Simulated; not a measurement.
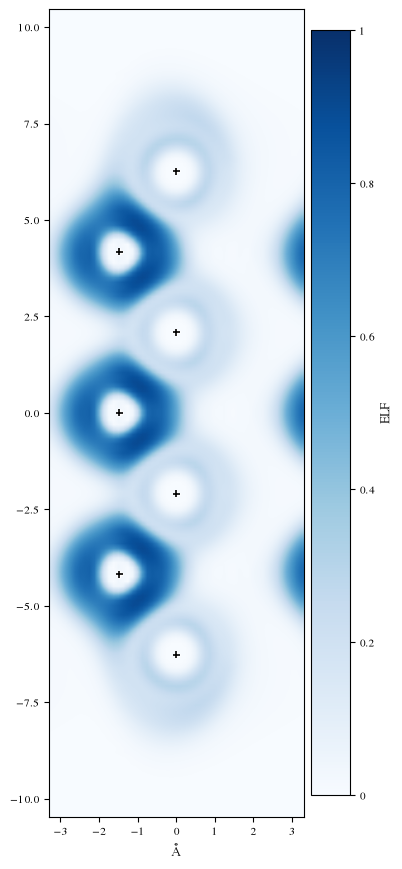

The ELF on a plane through atoms (crosses mark nuclei in the plane).

The calculation used DFT r2SCAN, scalar-relativistic, plane waves, PAW.

Candidates:
A. LaP₂Ru₂, a = 4.00 Å, b = 4.00 Å, c = 10.45 Å, α = 90.00°, β = 90.00°, γ = 90.00°. Space group I4/mmm; a structure from a database of computed crystals, not necessarily the ambient phase; changed on purpose from its base cell (volume × 0.94, shape and atoms relaxed); computed pressure about 7 GPa in this cell; computed without spin polarisation.
B. InP (slab), a = 4.18 Å, b = 5.91 Å, c = 27.53 Å, α = 90.00°, β = 90.00°, γ = 90.00°. Not relaxed (largest force component 1.7 eV/Å).

> Which candidate gave the map?

Candidate B: InP on the (100) plane of the calculation cell, a cut from vacuum to vacuum, which holds In and P. In–P (2.56 Å): the ELF peaks at about 0.90 in the valence shell of P, 0.9 Å from its nucleus, and is about 0.55 at the midpoint.

Wall-clock times: r2SCAN single point (14 atoms), 3 min; r2SCAN fixed-volume relaxation (5 atoms), 7.9 min. They ran on 2 threads of Intel Xeon at 2.5 GHz (Skylake/Cascade Lake). The times give a sense of scale, and aren't a controlled comparison. The hosts were shared with other jobs. The program was a development build.
